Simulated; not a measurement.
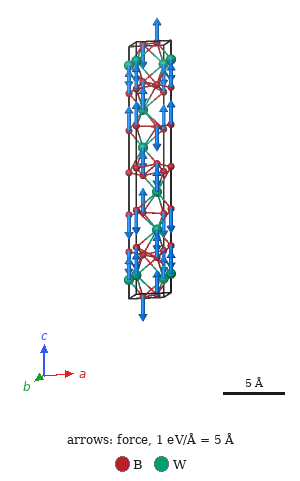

Starting geometry of a crystal of B₅W₂ (set up in R-3m) (coarse preliminary run) with the computed forces as blue arrows. Style: ball-and-stick. Shown: the conventional cell (3 times the calculation's cell), from a free direction. Lengths and directions refer to the drawn axes.

Theory: DFT PBE, scalar-relativistic, plane waves, PAW.

The input:
```yaml
crystal:
  lattice:
    - [1.5054992485, 0.8692003964, 6.9766690164]
    - [-1.5054992485, 0.8692003964, 6.9766690164]
    - [0.0, -1.7384007928, 6.9766690164]
  atoms:
    - { symbol: B, position: [0.186, 0.186, 0.186] }
    - { symbol: B, position: [0.814, 0.814, 0.814] }
    - { symbol: B, position: [0.333, 0.333, 0.333] }
    - { symbol: B, position: [0.667, 0.667, 0.667] }
    - { symbol: B, position: [0.5, 0.5, 0.5] }
    - { symbol: W, position: [0.075, 0.075, 0.075] }
    - { symbol: W, position: [0.925, 0.925, 0.925] }
basis:
  ecutwfc: 420
kpoints:
  mp_grid: { grid: [9, 9, 9] }
hamiltonian:
  xc: pbe
scf:
  occupations: { method: gaussian, width: 0.1 }
output:
  forces: true
  stress: true
  eigenvalues: true
relax:
  adjacent_minimum: "off"
  f_tol: 0.05
  max_steps: 80
  cell: { stress_tol: 0.5 }
```

Launched with:
```bash
dft run input.yaml --threads 2 --pin off --max-ram 4096MiB --backend cpu --events-out ev --progress --plain --runs-dir out
```

Question: Is this structure relaxed? If not, where do the atoms go?

Answer: It isn't relaxed: the largest force vector, on B atoms, is 0.42 eV/Å. The atoms end up moving mostly along the starting forces (cosine between the two patterns 0.98). After 4 accepted moves (5 points after the start) the energy has fallen by 56.4 meV per atom. Largest force component: 0.42 eV/Å at the start, 0.0067 eV/Å at the end. Pressure: 27.98 GPa at the start and 0.10 GPa at the end. The SCF was repeated once at an unchanged geometry on a basis and grid sized afresh for the cell, which shifted the energy by 1.3 meV per atom at most. The largest moves relative to the cell, 0.040 Å, are those of B3 and B4. B3 goes along −c. Largest moves by element: B 0.040 Å, W 0.031 Å. Cell: a = b 3.011 → 3.094 Å (+2.8 %), c 20.930 → 21.397 Å (+2.2 %). Volume +8.0 %. Some distances before and after: W6–W7 3.140 → 3.272 Å, B3–W6 2.347 → 2.454 Å, W6–W6 3.011 → 3.094 Å, B3–W7 2.338 → 2.391 Å. The space group stays R-3m (No. 166).

Run time: the PBE cell relaxation behind this (7 atoms in its input) took 26 s (wall time) on 2 threads of Arm Neoverse V1, with a peak memory of 0.42 GiB. The host was shared with other jobs. The program was a development build.
